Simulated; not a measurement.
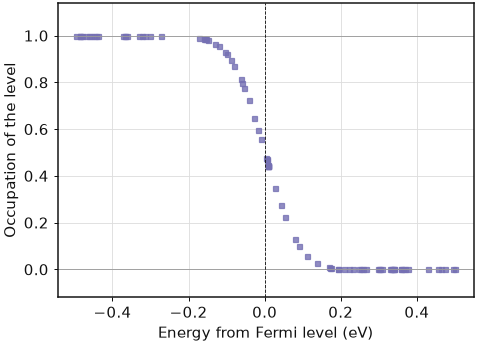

Occupations of the one-electron levels of the k mesh against their energy, from a run on ThB₂Pt₂C, space group I4/mmm (No. 139), 6 atoms in the cell, with the program.

Q: Name the smearing function and its width.

A: Gaussian smearing with a width of 0.1 eV. The occupations stay between 0 and 1 and die off fast, as an error function; the slope at the Fermi level is 1/(√π × width).

Timing: the run behind this (6 atoms in its input) needed 1.7 s of wall time on 8 threads of Arm Neoverse V2, with a peak memory of 0.61 GiB. The host was shared with other jobs. The program was a development build.
